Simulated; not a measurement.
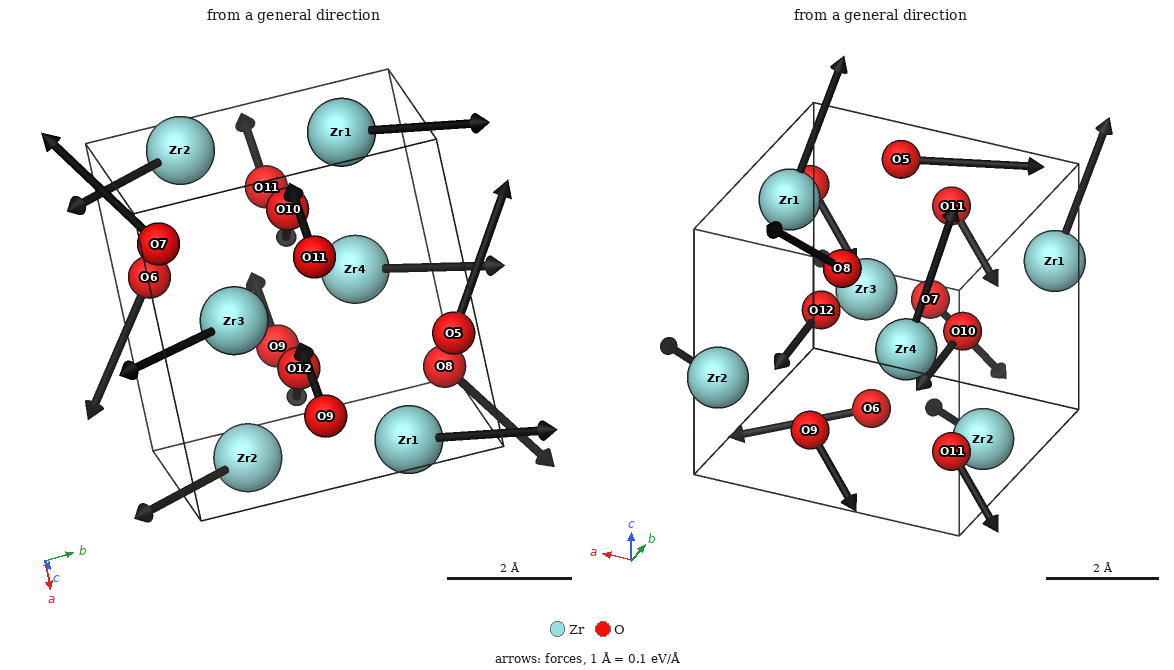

A spheres-only rendering, viewed from two general directions. One simulation cell is outlined, and atoms on its boundary appear in each equivalent place. The arrows are the computed forces on the atoms.

System: ZrO₂. Results below were computed with DFT PBE, scalar-relativistic, plane waves, PAW; the settings were a kinetic-energy cutoff of 420 eV, the zone sampled with 4×6×6 points, Gaussian smearing of 0.02 eV, no spin polarisation.

Could this be the end point of a relaxation?

No. The atoms still feel forces of up to about 0.24 eV/Å, far above a usual threshold of 0.01 to 0.03 eV/Å.

The cell started as a structure as deposited in the Crystallography Open Database. Earlier steps of the study may have refined or changed the cell and positions. The program was used for an electronic-structure calculation on it.

The PBE single point behind this (12 atoms in its input) took 25 s of wall time on 2 threads of Intel Xeon Platinum 8259CL (Skylake/Cascade Lake), with a peak memory of 0.62 GiB. The host was shared, so the time is rough. The program was a development build.
